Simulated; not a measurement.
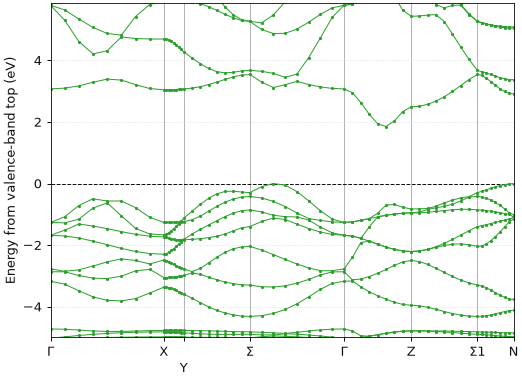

What does this figure show?

Band structure of HgBr, space group I4/mmm, 4 atoms in the primitive cell (a = 4.660 Å, c = 11.120 Å (tetragonal axes)). Method: PBEsol, all-electron LAPW, no spin polarisation, no spin-orbit coupling, 8×8×8 k mesh. Energies are counted from the top of the valence band. The path runs straight from each named point to the next.

The bands leave a gap. The gap along this path is 1.85 eV and indirect, from the valence-band top between Σ and Γ to the conduction-band bottom between Γ and Z; the smallest direct gap is 2.56 eV, between Γ and Z. At N the top valence band lies only 0.01 eV lower. The top valence band spans 1.3 eV and the lowest conduction band 1.7 eV. The direct gaps are 4.34 eV at Γ, 3.84 eV at Σ and 2.91 eV at N.

Spin-orbit coupling is left out, which matters for Hg and Br. LDA, GGA and most meta-GGA functionals understate gaps. In reduced coordinates of the cell that was run, X is (0, 0, 0.5), Y is (−0.088, 0.088, 0.5), Σ is (−0.294, 0.294, 0.294), Z is (0.5, 0.5, −0.5), Σ1 is (0.294, 0.706, −0.294) and N is (0, 0.5, 0).

Time and hardware: a run of the PBEsol band structure behind this (4 atoms in its input) took 1.7 min of wall time on 2 threads of Arm Neoverse V1, with a peak memory of 1 GiB. The host was shared, so the time is rough. The program was a development build.
